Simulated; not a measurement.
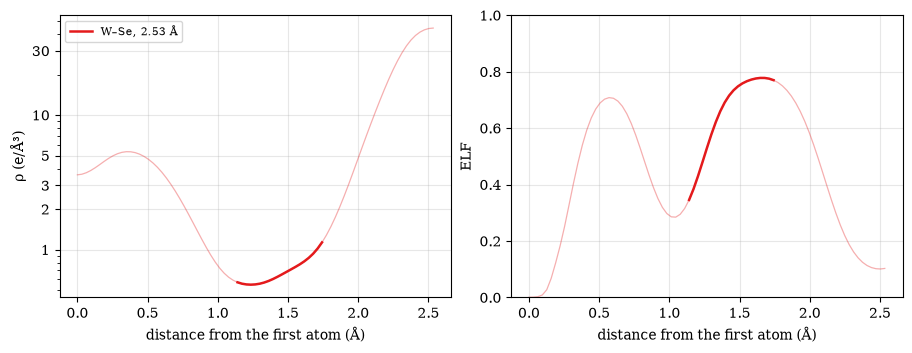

WSe2. Valence charge density (pseudo) and ELF along straight lines between neighbouring atoms. Thin, pale parts lie inside the atomic spheres.

Space group P6₃/mmc (the run itself found P-3m1); a cell that goes back to a database of computed crystals (as listed there, or changed since), not necessarily the ambient phase.

Level of theory: DFT PBE+D3(BJ), scalar-relativistic, plane waves, PAW.

Core electrons are frozen (PAW), and the valence fields are smoothed inside the atomic spheres.

```
CELL_PARAMETERS angstrom
3.27889 0.00000 0.00000
-1.63945 2.83960 0.00000
0.00000 0.00000 12.79755
ATOMIC_POSITIONS crystal
W 0.66667 0.33333 0.25002
W 0.33333 0.66667 0.74998
Se 0.33333 0.66667 0.38163
Se 0.66667 0.33333 0.88160
Se 0.33333 0.66667 0.11840
Se 0.66667 0.33333 0.61837
```

**What can be read from the curves?**

W–Se (2.53 Å): ρ is about 0.55 e/Å³ halfway; the ELF is about 0.55 at the midpoint.

A run of the PBE+D3(BJ) single point behind this (6 atoms in its input) took 86 s of wall time on one thread of Arm Neoverse V2. The host was shared with other jobs. The program was a development build.
